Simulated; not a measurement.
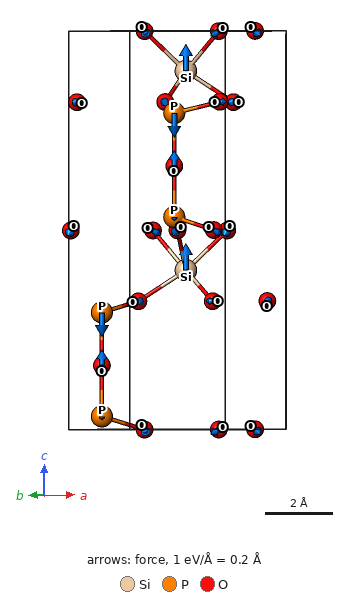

Starting geometry of crystalline SiP2O7 (set up in P6_3) with the computed forces as blue arrows. The picture is a ball-and-stick view of the cell of the calculation (origin shifted), seen from a free direction.

These are results of DFT, PBE, plane-wave PAW, default files, scalar-relativistic, not measurements.

Input file:
```yaml
crystal:
  lattice:
    - [4.7158, 0.0, 0.0]
    - [-2.3579, 4.0840025992, 0.0]
    - [0.0, 0.0, 11.917]
  atoms:
    - { symbol: Si, position: [0.0, 0.0, 0.0] }
    - { symbol: Si, position: [0.0, 0.0, 0.5] }
    - { symbol: P, position: [0.6666666667, 0.3333333333, 0.394] }
    - { symbol: P, position: [0.3333333333, 0.6666666667, 0.894] }
    - { symbol: P, position: [0.6666666667, 0.3333333333, 0.133] }
    - { symbol: P, position: [0.3333333333, 0.6666666667, 0.633] }
    - { symbol: O, position: [0.859, 0.178, 0.1] }
    - { symbol: O, position: [0.681, 0.859, 0.6] }
    - { symbol: O, position: [0.822, 0.681, 0.1] }
    - { symbol: O, position: [0.141, 0.822, 0.6] }
    - { symbol: O, position: [0.319, 0.141, 0.1] }
    - { symbol: O, position: [0.178, 0.319, 0.6] }
    - { symbol: O, position: [0.6666666667, 0.3333333333, 0.261] }
    - { symbol: O, position: [0.3333333333, 0.6666666667, 0.761] }
    - { symbol: O, position: [0.93, 0.261, 0.422] }
    - { symbol: O, position: [0.669, 0.93, 0.922] }
    - { symbol: O, position: [0.739, 0.669, 0.422] }
    - { symbol: O, position: [0.07, 0.739, 0.922] }
    - { symbol: O, position: [0.331, 0.07, 0.422] }
    - { symbol: O, position: [0.261, 0.331, 0.922] }
kpoints:
  mp_grid: { grid: [5, 5, 2] }
scf:
  occupations: { method: fermi_dirac, width: 0.02 }
hamiltonian:
  xc: pbe
  pseudopotentials: { kind: paw }
output:
  forces: true
  stress: true
  populations: true
  efg: { quadrupole_moments_barn: { O: -0.02558 }, contact_densities: true }
  write_density: true
  write_potential: true
  elf: true
  volumetric_format: npy
relax:
  f_tol: 0.02
  max_steps: 60
```

Command:
```bash
dft run input.yaml --threads 1 --pin off --max-ram 3072MiB --backend cpu --events-out ev --progress --plain --runs-dir out
```

What follows when this structure is relaxed?

It isn't relaxed: the largest force vector, on Si atoms, is 4.10 eV/Å. The final displacements follow the starting forces only in part (cosine between the two patterns 0.37). After 5 accepted moves (6 points after the start) the energy has fallen by 146 meV per atom. Largest force component: 4.1 eV/Å at the start, 0.016 eV/Å at the end. 1 step only repeated the SCF at the same geometry. The largest moves, 0.43 Å, are those of O7, O8, O9, O10, O11 and O12. O9 goes roughly along −a. By element the largest moves are O 0.43 Å, Si 0.12 Å, P 0.04 Å. The cell doesn't change. Some distances before and after: Si1–O16 1.701 → 1.770 Å, P3–O15 1.481 → 1.524 Å, P5–O13 1.525 → 1.558 Å, P3–O13 1.585 → 1.558 Å. Among the angles between lasting bonds that change: Si1–O7–P5 152.3° → 137.4°, O8–Si2–O19 165.2° → 180.0°, O8–Si2–O15 101.8° → 90.7°. The space group (tolerance 0.01 Å) goes from P6_3 (No. 173) to P6_3/m (No. 176). The run took 96 s on 1 thread of Arm Neoverse V2, with other jobs on the host, peak memory 0.52 GiB.
